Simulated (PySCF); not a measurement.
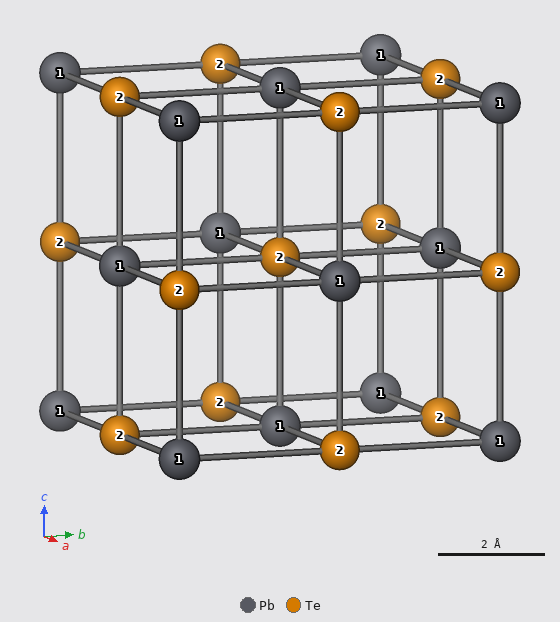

The structure (ball-and-stick view of the cell 4 times as large as that of the calculation, set on its symmetry axes, seen slightly off an axis; atoms are numbered from 1 in the order of the input). An atom can appear more than once, as a periodic image.

# Run report: PbTe, band-structure run

PbTe (Fm-3m, 2 atoms in the cell), computed with Kohn-Sham DFT of a periodic cell in Gaussian orbitals, PBE, TZVP-MOLOPT-SR/GTH-PBE, no spin polarisation (PySCF 2.14.0).

The structure derives from an entry of the Crystallography Open Database.

### Log
```
Discarded 0 diffused primitive functions, 0 contracted functions
time reversal: False
k-points in IBZ                         weights
  0:  0.000000,  0.000000,  0.000000    1/64
  1:  0.500000,  0.500000,  0.000000    3/64
  2:  0.500000,  0.500000,  0.500000    4/64
  3:  0.750000,  0.500000,  0.250000    6/64
  4:  0.750000,  0.750000,  0.000000    6/64
  5:  0.750000,  0.750000,  0.250000    24/64
  6:  0.750000,  0.750000,  0.500000    12/64
  7:  0.750000,  0.750000,  0.750000    8/64

******** <class 'pyscf.pbc.scf.smearing.SmearingKsymAdaptedKRKS'> ********
method = SmearingKsymAdaptedKRKS
initial guess = minao
damping factor = 0
level_shift factor = 0
DIIS = <class 'pyscf.scf.diis.CDIIS'>
diis_start_cycle = 1
diis_space = 8
diis_damp = 0
SCF conv_tol = 1e-07
SCF conv_tol_grad = None
SCF max_cycles = 60
direct_scf = True
direct_scf_tol = 1e-13

******** PBC SCF flags ********
N kpts (BZ) = 64
N kpts (IBZ) = 8
Exchange divergence treatment (exxdiv) = ewald
    madelung (= occupied orbital energy shift) = 0.09386430380812609
    Total energy shift due to Ewald probe charge = -1/2 * Nelec*madelung = -0.469321519041
DF object = <pyscf.pbc.df.fft.FFTDF object>
XC functionals = pbe
small_rho_cutoff = 0
Uniform grid, mesh = [31 31 31]
Set gradient conv threshold to 0.000316228
nelec by numeric integration = 9.999999999999996
init E= -11.2556990953568
    sigma = 0.00183747  Optimized mu = 0.219644846085  entropy = 0.0106623704588
nelec by numeric integration = 9.999999999999972
    Total E(T) = -11.7583280444558  Free energy = -11.7583476362417  E0 = -11.7583378403487
cycle= 1 E= -11.7583280444558  delta_E= -0.503  |g|= 0.283  |ddm|= 14.1
    sigma = 0.00183747  Optimized mu = 0.192466489101  entropy = 0.000196825398396
nelec by numeric integration = 9.999999999999986
    Total E(T) = -11.7567025967851  Free energy = -11.7567029584459  E0 = -11.7567027776155
cycle= 2 E= -11.7567025967851  delta_E= 0.00163  |g|= 0.338  |ddm|= 5.31
    sigma = 0.00183747  Optimized mu = 0.197988469466  entropy = 0.00172620346962
nelec by numeric integration = 9.999999999999977
    Total E(T) = -11.7653276460811  Free energy = -11.7653308179282  E0 = -11.7653292320047
cycle= 3 E= -11.7653276460811  delta_E= -0.00863  |g|= 0.0472  |ddm|= 1.94
    sigma = 0.00183747  Optimized mu = 0.198178477327  entropy = 0.00142382577324
nelec by numeric integration = 9.999999999999977
    Total E(T) = -11.7654736180866  Free energy = -11.7654762343237  E0 = -11.7654749262052
cycle= 4 E= -11.7654736180866  delta_E= -0.000146  |g|= 0.00216  |ddm|= 0.306
    sigma = 0.00183747  Optimized mu = 0.198114792975  entropy = 0.00143745900708
nelec by numeric integration = 9.999999999999979
    Total E(T) = -11.7654738716926  Free energy = -11.7654765129804  E0 = -11.7654751923365
cycle= 5 E= -11.7654738716926  delta_E= -2.54e-07  |g|= 6.79e-05  |ddm|= 0.0183
    sigma = 0.00183747  Optimized mu = 0.198111977728  entropy = 0.00143687634102
nelec by numeric integration = 9.999999999999979
    Total E(T) = -11.7654738731703  Free energy = -11.7654765133874  E0 = -11.7654751932788
cycle= 6 E= -11.7654738731703  delta_E= -1.48e-09  |g|= 3.88e-07  |ddm|= 0.000446
    sigma = 0.00183747  Optimized mu = 0.19811193035  entropy = 0.00143688198562
nelec by numeric integration = 9.999999999999979
    Total E(T) = -11.7654738731599  Free energy = -11.7654765133874  E0 = -11.7654751932737
Extra cycle  E= -11.7654738731599  delta_E= 1.04e-11  |g|= 4.48e-08  |ddm|= 4.52e-06
converged SCF energy = -11.7654738731599
levels (eV)
k  0.0000  0.0000  0.0000   -6.990 -0.594 3.728 3.728 3.728 9.298 9.298 9.298 11.224 11.224
k  0.5000  0.5000  0.0000   -5.375 -2.320 0.486 2.228 2.228 8.402 10.649 10.649 11.683 15.810
k  0.5000  0.5000  0.5000   -5.532 -3.604 4.097 4.097 5.027 5.754 6.252 6.252 13.981 15.975
k  0.7500  0.5000  0.2500   -5.190 -3.008 1.204 1.204 4.661 6.666 10.536 10.536 12.428 12.428
k  0.7500  0.7500  0.0000   -6.319 -1.852 2.880 2.880 3.584 7.589 9.386 9.714 9.714 14.145
k  0.7500  0.7500  0.2500   -5.479 -3.018 1.791 2.880 3.113 8.304 8.466 9.571 10.676 15.241
k  0.7500  0.7500  0.5000   -5.742 -2.928 1.904 3.908 4.381 6.692 6.771 9.902 12.682 13.630
k  0.7500  0.7500  0.7500   -6.469 -2.003 3.849 3.849 4.358 7.231 7.482 7.482 11.852 12.652
Mulliken charges [ 0.42695 -0.42695]
nelec by numeric integration = 9.999999999999979
k  0.0000  0.0000  0.0000     -6.990   -0.594    3.728    3.728    3.728    9.298    9.298    9.298   11.224   11.224   11.224
k  0.1000  0.0000  0.1000     -6.877   -0.936    3.544    3.544    4.289    7.762    9.309    9.309   10.749   11.835   11.835
k  0.2000  0.0000  0.2000     -6.548   -1.569    3.115    3.115    4.424    6.855    9.517    9.517    9.816   13.382   13.382
k  0.3000  0.0000  0.3000     -6.066   -2.076    2.661    2.663    2.663    8.574    9.029    9.952    9.952   14.610   14.855
k  0.4000  0.0000  0.4000     -5.587   -2.304    1.125    2.342    2.342    8.557   10.429   10.429   10.617   15.520   15.758
k  0.5000  0.0000  0.5000     -5.375   -2.320    0.486    2.228    2.228    8.402   10.649   10.649   11.683   15.810   16.684
k  0.5000  0.1250  0.6250     -5.290   -2.681    0.677    1.875    3.163    8.740    9.159   10.958   11.356   15.428   16.462
k  0.5000  0.2500  0.7500     -5.190   -3.008    1.204    1.204    4.661    6.666   10.536   10.536   12.428   12.428   17.129
k  0.3750  0.3750  0.7500     -5.255   -2.984    0.868    2.709    2.911    8.714    8.812   10.526   11.056   15.062   16.869
k  0.3125  0.3125  0.6250     -5.351   -3.204    1.321    3.268    3.589    7.635    7.652   10.466   12.489   13.748   15.126
k  0.2500  0.2500  0.5000     -5.742   -2.928    1.904    3.908    4.381    6.692    6.771    9.902   12.682   13.630   14.430
k  0.1875  0.1875  0.3750     -6.229   -2.310    2.550    4.255    4.891    6.341    6.631    9.491   11.887   12.525   14.239
k  0.1250  0.1250  0.2500     -6.639   -1.557    3.151    4.083    4.493    7.225    7.426    9.300   11.393   11.785   12.912
k  0.0625  0.0625  0.1250     -6.901   -0.885    3.576    3.828    3.963    8.505    8.597    9.282   11.216   11.362   11.681
k  0.0000  0.0000  0.0000     -6.990   -0.594    3.728    3.728    3.728    9.298    9.298    9.298   11.224   11.224   11.224
k  0.1000  0.1000  0.1000     -6.905   -0.879    3.746    3.746    3.876    8.716    8.819    8.819   11.287   11.464   11.464
k  0.2000  0.2000  0.2000     -6.652   -1.579    3.803    3.803    4.192    7.710    7.922    7.922   11.565   12.147   12.147
k  0.3000  0.3000  0.3000     -6.256   -2.438    3.906    3.906    4.519    6.796    7.084    7.084   12.246   13.266   13.266
k  0.4000  0.4000  0.4000     -5.792   -3.227    4.032    4.032    4.829    6.092    6.481    6.481   13.265   14.817   14.817
k  0.5000  0.5000  0.5000     -5.532   -3.604    4.097    4.097    5.027    5.754    6.252    6.252   13.981   15.975   16.740
k  0.5312  0.4375  0.5312     -5.497   -3.550    3.363    3.865    4.446    6.297    6.583    7.294   13.609   14.902   16.225
k  0.5625  0.3750  0.5625     -5.407   -3.402    2.225    3.422    3.795    7.192    7.304    8.916   12.613   14.212   16.024
k  0.5938  0.3125  0.5938     -5.300   -3.196    1.323    3.010    3.282    8.068    8.104   10.333   11.454   14.365   16.225
k  0.6250  0.2500  0.6250     -5.255   -2.984    0.868    2.709    2.911    8.714    8.812   10.526   11.056   15.062   16.869
k  0.5625  0.2500  0.6875     -5.227   -2.992    0.954    1.795    3.978    7.419    9.810   10.933   11.206   13.858   17.340
k  0.5000  0.2500  0.7500     -5.190   -3.008    1.204    1.204    4.661    6.666   10.536   10.536   12.428   12.428   17.129
k  0.5000  0.3000  0.7000     -5.227   -3.080    1.374    1.421    4.636    6.596   10.236   10.378   12.335   12.462   17.315
k  0.5000  0.3500  0.6500     -5.318   -3.249    1.862    2.016    4.575    6.429    9.275    9.666   12.470   12.903   17.280
k  0.5000  0.4000  0.6000     -5.422   -3.430    2.607    2.874    4.523    6.241    7.974    8.454   13.020   13.784   16.733
k  0.5000  0.4500  0.5500     -5.502   -3.558    3.502    3.776    4.608    6.060    6.730    7.121   13.672   14.943   16.449
k  0.5000  0.5000  0.5000     -5.532   -3.604    4.097    4.097    5.027    5.754    6.252    6.252   13.981   15.975   16.740
k  0.4750  0.4750  0.5500     -5.509   -3.569    3.583    3.941    4.590    6.138    6.473    6.994   13.739   15.140   16.308
k  0.4500  0.4500  0.6000     -5.448   -3.471    2.669    3.604    4.040    6.824    6.993    8.263   13.067   14.379   16.060
k  0.4250  0.4250  0.6500     -5.363   -3.323    1.822    3.247    3.573    7.557    7.626    9.538   12.138   14.179   16.053
k  0.4000  0.4000  0.7000     -5.283   -3.153    1.191    2.939    3.196    8.222    8.257   10.545   11.243   14.481   16.318
k  0.3750  0.3750  0.7500     -5.255   -2.984    0.868    2.709    2.911    8.714    8.812   10.526   11.056   15.062   16.869
k  0.6250  0.2500  0.6250     -5.255   -2.984    0.868    2.709    2.911    8.714    8.812   10.526   11.056   15.062   16.869
k  0.5833  0.1667  0.5833     -5.302   -2.683    0.658    2.445    2.558    8.968    9.640   10.045   11.384   16.057   17.263
k  0.5417  0.0833  0.5417     -5.354   -2.422    0.529    2.282    2.316    8.581   10.345   10.431   11.605   16.228   16.976
k  0.5000  0.0000  0.5000     -5.375   -2.320    0.486    2.228    2.228    8.402   10.649   10.649   11.683   15.810   16.684
```

This output came from the following input.

### The input
```python
import json
import numpy as np
from pyscf.pbc import gto, scf, dft, df

cell = gto.Cell()
cell.basis = {'Pb': 'TZVP-MOLOPT-SR-GTH-q4', 'Te': 'TZVP-MOLOPT-SR-GTH-q6'}
cell.pseudo = {'Pb': 'GTH-PBE-q4', 'Te': 'GTH-PBE-q6'}
cell.fromfile('TePb.xyz')
cell.ke_cutoff = 58  # hartree
cell.exp_to_discard = 0.02
cell.precision = 1e-08
cell.space_group_symmetry = True
cell.symmorphic = False
cell.max_memory = 5040  # MB
cell.verbose = 4
cell.build()

res = {}
kpts = cell.make_kpts([4, 4, 4], space_group_symmetry=True, time_reversal_symmetry=True)
cell.space_group_symmetry = False  # the mesh holds the operations; no search on the supercells of the integral code
mf = dft.KRKS(cell, kpts, xc='pbe')
mf = mf.multigrid_numint()
mf = mf.smearing(sigma=0.00183747, method='fermi')  # hartree
mf.conv_tol = 1e-07
mf.max_cycle = 60

mf.kernel()
res.update(converged=bool(mf.converged), e_tot=mf.e_tot, nelec=cell.nelectron, nao=cell.nao, mesh=list(map(int, cell.mesh)), a=cell.lattice_vectors().tolist(), coords=cell.atom_coords().tolist(),
           mo_energy=[np.real(x).tolist() for x in mf.mo_energy], mo_occ=[np.real(x).tolist() for x in mf.mo_occ])
res.update(e_free=mf.e_free, e_zero=mf.e_zero)
res.update(kpts=kpts.kpts_scaled_ibz.tolist(), weights=kpts.weights_ibz.tolist())
res['parts'] = {k: float(np.real(v)) for k, v in mf.scf_summary.items() if np.isscalar(v)}
json.dump(res, open('results.json', 'w'))
if not mf.converged:
    raise SystemExit('SCF not converged')

print('levels (eV)')
for i, kp in enumerate(res['kpts'][:40]):
    print('k %7.4f %7.4f %7.4f  ' % tuple(kp), ' '.join('%.3f' % (x * 27.211386) for x in res['mo_energy'][i][:10]))

mf = mf.to_khf()  # unfold to the whole mesh
kpts = mf.kpts
# Mulliken populations
dm, s = np.asarray(mf.make_rdm1()), np.asarray(mf.get_ovlp())
sites = cell.aoslice_by_atom()[:, 2:]
tot = np.einsum('kij,kji->i', dm, s).real / len(kpts)
res['mulliken'] = [cell.atom_charge(i) - tot[a0:a1].sum() for i, (a0, a1) in enumerate(sites)]
print('Mulliken charges', np.round(res['mulliken'], 5))

scaled = np.array([[0.0, 0.0, 0.0], [0.1, 0.0, 0.1], [0.2, 0.0, 0.2], [0.3, 0.0, 0.3], [0.4, 0.0, 0.4], [0.5, 0.0, 0.5], [0.5, 0.125, 0.625], [0.5, 0.25, 0.75], [0.375, 0.375, 0.75], [0.3125, 0.3125, 0.625], [0.25, 0.25, 0.5], [0.1875, 0.1875, 0.375], [0.125, 0.125, 0.25], [0.0625, 0.0625, 0.125], [0.0, 0.0, 0.0], [0.1, 0.1, 0.1], [0.2, 0.2, 0.2], [0.3, 0.3, 0.3], [0.4, 0.4, 0.4], [0.5, 0.5, 0.5], [0.53125, 0.4375, 0.53125], [0.5625, 0.375, 0.5625], [0.59375, 0.3125, 0.59375], [0.625, 0.25, 0.625], [0.5625, 0.25, 0.6875], [0.5, 0.25, 0.75], [0.5, 0.3, 0.7], [0.5, 0.35, 0.65], [0.5, 0.4, 0.6], [0.5, 0.45, 0.55], [0.5, 0.5, 0.5], [0.475, 0.475, 0.55], [0.45, 0.45, 0.6], [0.425, 0.425, 0.65], [0.4, 0.4, 0.7], [0.375, 0.375, 0.75], [0.625, 0.25, 0.625], [0.583333, 0.166667, 0.583333], [0.541667, 0.083333, 0.541667], [0.5, 0.0, 0.5]])  # GXWKGLUWLK,UX
e_kn = mf.get_bands(cell.get_abs_kpts(scaled))[0]
res.update(band_k=np.asarray(scaled).tolist(), bands=np.asarray(e_kn).real.tolist())
for kp, e in zip(scaled, np.asarray(e_kn).real):
    print('k %7.4f %7.4f %7.4f  ' % tuple(kp), ' '.join('%8.3f' % (x * 27.211386) for x in e[:11]))
res['done'] = True
json.dump(res, open('results.json', 'w'))
```

### File TePb.xyz
```
2
Lattice="0.0000000000 3.2310000000 3.2310000000 3.2310000000 0.0000000000 3.2310000000 3.2310000000 3.2310000000 0.0000000000" Properties=species:S:1:pos:R:3 pbc="T T T"
Pb     0.0000000000      0.0000000000      0.0000000000
Te     3.2310000000      3.2310000000      3.2310000000
```

Command:
```bash
OMP_NUM_THREADS=4 python -u run.py > log
```

### Results in brief

```json
{"quantity": "outcome", "value": "converged"}
{"quantity": "space group (tolerance 0.01 Å)", "value": "Fm-3m (225)"}
{"quantity": "electrons treated", "value": "10"}
{"quantity": "free energy", "value": "−320.1549 eV"}
{"quantity": "total energy", "value": "−320.1549 eV"}
{"quantity": "Fermi energy", "value": "5.391 eV"}
{"quantity": "gap on the k-point mesh", "value": "0.73 eV"}
{"quantity": "gap on the band path", "value": "0.73 eV"}
{"quantity": "hardware", "value": "4 threads of Arm Neoverse V2, 24 GiB of memory available, shared host"}
{"quantity": "wall time", "value": "22 s (CPU time 72 s)"}
{"quantity": "peak memory", "value": "1.1 GiB"}
```

### Remarks

Spin–orbit coupling is left out, which matters for Pb.
